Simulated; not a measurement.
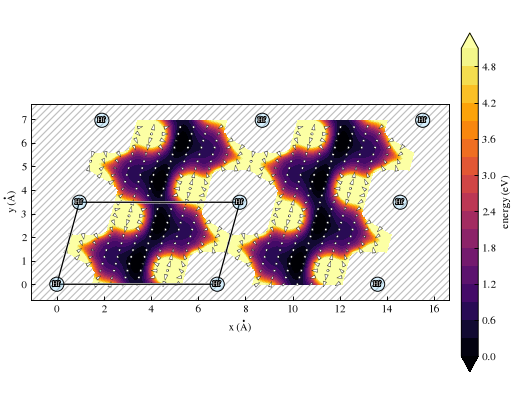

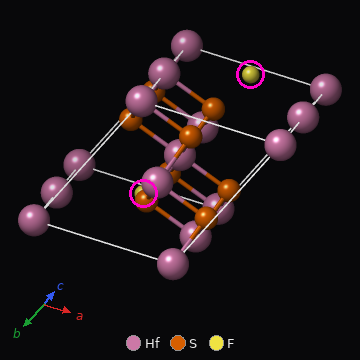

Energy landscape of HfS₂ (P-3m1 phase) with one F guest (13 atoms in the cell, cell charge −1). A guest moved over a lattice plane through the rigid host; the plane is (1 0 1) of the conventional cell, through Hf1. Places are given modulo a cell vector. The map is drawn in real space over the plane of the scan. Nothing is relaxed (host rigid, guest held in the plane). The scan uses a 12 × 12 grid; 54 points were computed and 51 follow by symmetry. At 39 points there is no value (left out of the scan, as a rule where atoms come close). Energies: eV per cell, counted from the lowest grid point. The lowest point has no gap; 8 points of the grid have one on the k-mesh. The cell is charged on a uniform background, without a charge correction. These are results of DFT PBE+D3(BJ), scalar-relativistic, plane waves, PAW, not measurements. Settings: cutoff 420 eV, k-mesh 4×4×4, gaussian smearing 0.05 eV, no spin polarisation.

The picture shows filled contours, arrows along the force (downhill), their lengths compressed, labelled circles for the fixed atoms within 1 Å of the plane, the outline of one cell of the 2 × 2 shown, one colour for all values above the top of the scale, hatched blanks where no value was computed. Between grid points the surface is interpolated. The second picture is the structure at the lowest point; rings mark the moved atoms.

> Summarise what can be read from the map.

The lowest grid point is at (6/12, 3/12) of the cell vectors [nearest 1 S at 1.52 Å]; the map holds 2 wells of about this depth. The bottom of the well lies between grid points, at about (0.47, 0.23) of the cell vectors, about 0.39 eV lower on the interpolated surface. It is the only kind of minimum in the scanned range. Relaxing all atoms from the lowest point lowers the energy by a further 1.0 eV. The highest grid point, (1/12, 4/12) of the cell vectors [nearest 1 Hf at 1.46 Å], lies 10.3 eV above the lowest. On the interpolated surface the easiest way out of the lowest well to a well of about the same depth near (6/12, 9/12) of the cell vectors [nearest 1 S at 1.52 Å] passes a barrier of about 0.74 eV, counted from the interpolated bottom of the well.

The input of one point:

```yaml
crystal:
  lattice:
    - [-3.6063452515, 0.0, 5.7701083843]
    - [-3.6063452515, 0.0, -5.7701083843]
    - [3.6063452515, -6.2463732052, 0.0]
  atoms:
    - { symbol: Hf, position: [0.0, 0.0, 0.5] }
    - { symbol: Hf, position: [0.0, 0.0, 1.0] }
    - { symbol: Hf, position: [0.5, 0.5, 0.5] }
    - { symbol: Hf, position: [0.5, 0.5, 1.0] }
    - { symbol: S, position: [0.5404901793, 0.792843154, 0.3333333333] }
    - { symbol: S, position: [0.5404901793, 0.792843154, 0.8333333333] }
    - { symbol: S, position: [0.0404901793, 0.292843154, 0.3333333333] }
    - { symbol: S, position: [0.0404901793, 0.292843154, 0.8333333333] }
    - { symbol: S, position: [0.4595098207, 0.207156846, 0.1666666667] }
    - { symbol: S, position: [0.4595098207, 0.207156846, 0.6666666667] }
    - { symbol: S, position: [0.9595098207, 0.707156846, 0.1666666667] }
    - { symbol: S, position: [0.9595098207, 0.707156846, 0.6666666667] }
    - { symbol: F, position: [0.5, 0.0, 0.875] }
total_charge: -1
basis:
  ecutwfc: 420
kpoints:
  mp_grid: { grid: [4, 4, 4] }
hamiltonian:
  xc: pbe
  dispersion: d3bj
scf:
  occupations: { method: gaussian, width: 0.05 }
output:
  forces: true
  stress: true
  eigenvalues: true
  write_density: true
  write_potential: true
  elf: true
  volumetric_format: npy
```

Each point was launched as `dft run input.yaml --threads 4 --pin off --max-ram 8192MiB --backend cpu --events-out ev --progress --plain --runs-dir out`. Time for the 54 points that were run: 11 min on 4 threads of AMD EPYC 9R45 96-Core Processor (Zen 5) (shared host).
